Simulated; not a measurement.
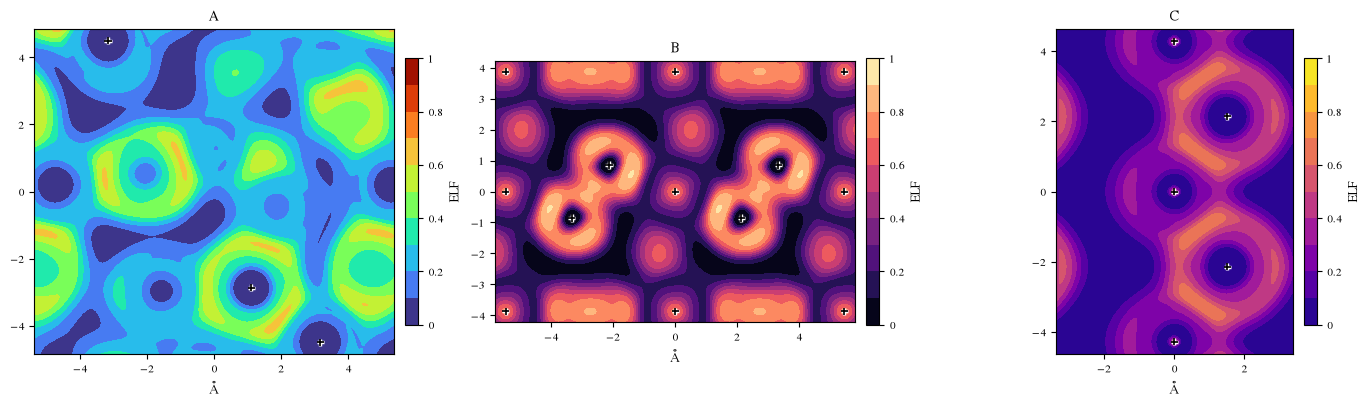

The electron localisation function of 3 systems, each on a plane through atoms (crosses mark nuclei in the plane).

Level of theory: DFT LDA, scalar-relativistic, plane waves, PAW.

System 1: ZnSb, the (111) plane of the conventional cell. Space group Pbca.

```yaml
crystal:
  lattice:
    - [6.09583, 0.00000, 0.00000]
    - [0.00000, 7.57172, 0.00000]
    - [0.00000, 0.00000, 7.96962]
  atoms:
    - { symbol: Zn, position: [0.46116, 0.10346, 0.87434] }
    - { symbol: Zn, position: [0.03884, 0.89654, 0.37434] }
    - { symbol: Zn, position: [0.96116, 0.39654, 0.12566] }
    - { symbol: Zn, position: [0.53884, 0.60346, 0.62566] }
    - { symbol: Zn, position: [0.53884, 0.89654, 0.12566] }
    - { symbol: Zn, position: [0.96116, 0.10346, 0.62566] }
    - { symbol: Zn, position: [0.03884, 0.60346, 0.87434] }
    - { symbol: Zn, position: [0.46116, 0.39654, 0.37434] }
    - { symbol: Sb, position: [0.14286, 0.08505, 0.11069] }
    - { symbol: Sb, position: [0.35714, 0.91495, 0.61069] }
    - { symbol: Sb, position: [0.64286, 0.41495, 0.88931] }
    - { symbol: Sb, position: [0.85714, 0.58505, 0.38931] }
    - { symbol: Sb, position: [0.85714, 0.91495, 0.88931] }
    - { symbol: Sb, position: [0.64286, 0.08505, 0.38931] }
    - { symbol: Sb, position: [0.35714, 0.58505, 0.11069] }
    - { symbol: Sb, position: [0.14286, 0.41495, 0.61069] }
```

System 2: NiS₂, the (110) plane of the conventional cell. Space group Pa-3; the program warned that a starting moment wasn't kept; spin-polarised.

```xyz
12
Lattice="5.4691 0.0000 0.0000 0.0000 5.4691 0.0000 0.0000 0.0000 5.4691" Properties=species:S:1:pos:R:3 pbc="T T T"
Ni    0.0000    0.0000    0.0000
Ni    2.7346    0.0000    2.7346
Ni    2.7346    2.7346    0.0000
Ni    0.0000    2.7346    2.7346
S     2.1305    2.1305    2.1305
S     0.6041    3.3386    4.8650
S     4.8650    0.6041    3.3386
S     3.3386    4.8650    0.6041
S     3.3386    3.3386    3.3386
S     4.8650    2.1305    0.6041
S     0.6041    4.8650    2.1305
S     2.1305    0.6041    4.8650
```

System 3: GaSb, the (101) plane of the conventional cell. Space group F-43m; a generated structure, not necessarily the stable one.

```cif
data_structure
_symmetry_space_group_name_H-M 'P 1'
_symmetry_Int_Tables_number 1
_cell_length_a 6.0481
_cell_length_b 6.0481
_cell_length_c 6.0481
_cell_angle_alpha 90.000
_cell_angle_beta 90.000
_cell_angle_gamma 90.000
_cell_volume 221.24
loop_
_atom_site_label
_atom_site_type_symbol
_atom_site_fract_x
_atom_site_fract_y
_atom_site_fract_z
_atom_site_occupancy
Ga1 Ga 0.50000 0.50000 0.00000 1
Ga2 Ga 0.00000 0.50000 0.50000 1
Ga3 Ga 0.00000 0.00000 0.00000 1
Ga4 Ga 0.50000 0.00000 0.50000 1
Sb1 Sb 0.25000 0.75000 0.25000 1
Sb2 Sb 0.75000 0.75000 0.75000 1
Sb3 Sb 0.75000 0.25000 0.25000 1
Sb4 Sb 0.25000 0.25000 0.75000 1
```

Q: Which map belongs to which system?

A: Panel A is system 1, ZnSb: the plane holds Zn and Sb. Zn–Sb (2.62 Å): the ELF peaks at about 0.60 between the atoms. Panel B is system 2, NiS₂: the plane holds Ni and S. S–S (2.09 Å): the ELF peaks at about 0.85 between the atoms. Panel C is system 3, GaSb: the plane holds Ga and Sb. Ga–Sb (2.62 Å): the ELF peaks at about 0.70 between the atoms.

Timing: 3 timed runs behind this (LDA cell relaxation; inputs of 2 to 16 atoms) took 2.5 s to 11 min of wall time each, on 4 to 8 threads of various Arm Neoverse and Intel Xeon processors. Launch command of the longest: `dft run input.yaml --threads 4 --pin off --max-ram 8192MiB --backend cpu --events-out ev --progress --plain --runs-dir out`. The hosts were shared, and the program was a development build.
